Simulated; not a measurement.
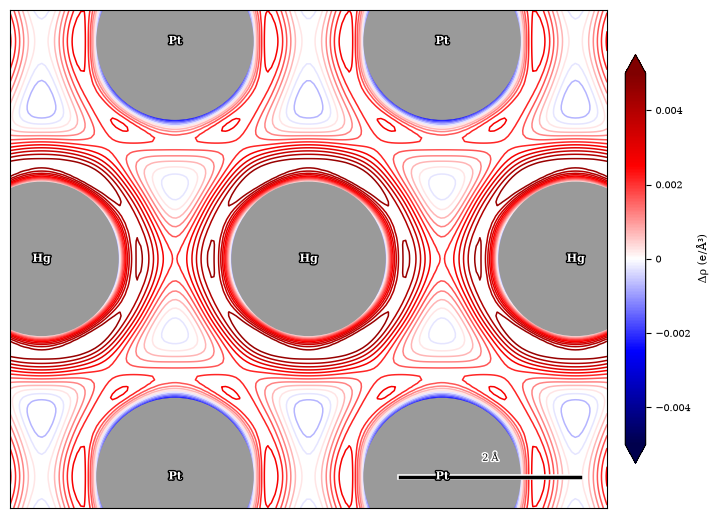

HgPt: difference of two self-consistent densities at the same geometry, ρ(LDA) − ρ(PBE), on the (101) plane of the conventional cell. Grey discs cover the cores, where the PAW densities can't be compared. Cores are masked to 0.9 Å (Hg) and 0.9 Å (Pt).

Space group P4/mmm. Spin-orbit coupling, left out here, splits and shifts the levels of such heavy elements, by tenths of an eV up to several eV.

Both runs: unnamed code, scalar-relativistic, plane waves and PAW, same cutoff, k-points and PAW files (made with PBE).

Question: How does the change of level move the electrons?

Answer: Against PBE, and outside the masked cores, the largest gain, 0.005 e/Å³, lies 1.1 Å from a mercury nucleus, and the largest loss lies at the edge of the masked core of Pt.
Bader charges are Hg +0.25 and Pt −0.25 e with PBE and Hg +0.23 and Pt −0.23 e with LDA. Among metals such charges hang on how the charge between the atoms is shared out.
At this volume the pressure is 12 GPa with PBE and −2 GPa with LDA.

Two timed runs behind this (inputs of 2 atoms) took 25 s of wall time each, on one thread of Arm Neoverse N1. Launch command: `dft run input.yaml --threads 1 --pin off --max-ram 2560MiB --backend cpu --events-out ev --progress --plain --runs-dir out`. The hosts were shared with other jobs. The program was a development build.
